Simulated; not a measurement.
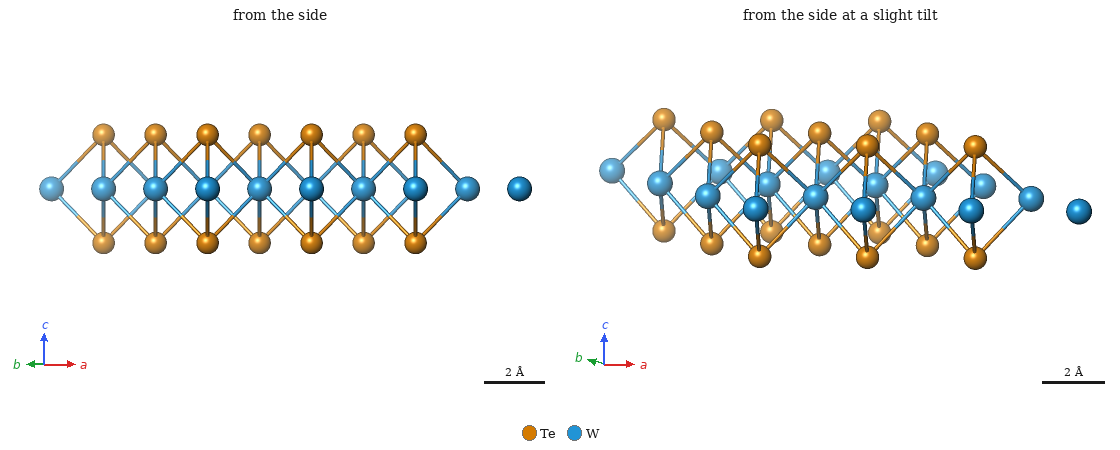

A ball-and-stick picture of a periodic sheet, seen from the side and from the side at a slight tilt. The surface normal points up in side views; the vacuum is left out. 3×3 cells are drawn in the plane, with atoms at the edges repeated.

The cell holds 2 Te, 1 W.

How is each face terminated?

The top face ends in Te, the bottom face in Te. The two faces are alike.

Read the thickness off the scale bar.

About 3.6 Å from the lowest to the highest atom.

How are the atomic planes stacked?

Three planes: Te / W / Te.

What does the bonding look like?

The coordination shell of Te holds three W in a trigonal pyramidal arrangement at about 2.7 Å. Each W atom is coordinated by six Te in a trigonal prismatic arrangement at about 2.7 Å. Some metal-metal contacts may not be counted. The contacts within bonding distance build Te2W layers parallel to the surface.

It derives from a structure listed in the Materials Project. Later steps of the study changed the cell or its atoms. The program was used for an electronic-structure calculation on it.

The run behind this (3 atoms in its input, 3 SCF iterations) took 41 s on one thread of Arm Neoverse V2, with a peak memory of 0.59 GiB. Command: `dft run input.yaml --threads 1 --pin off --max-ram 2560MiB --backend cpu --events-out ev --progress --plain --runs-dir out`. The host was shared with other jobs. The program was a development build.
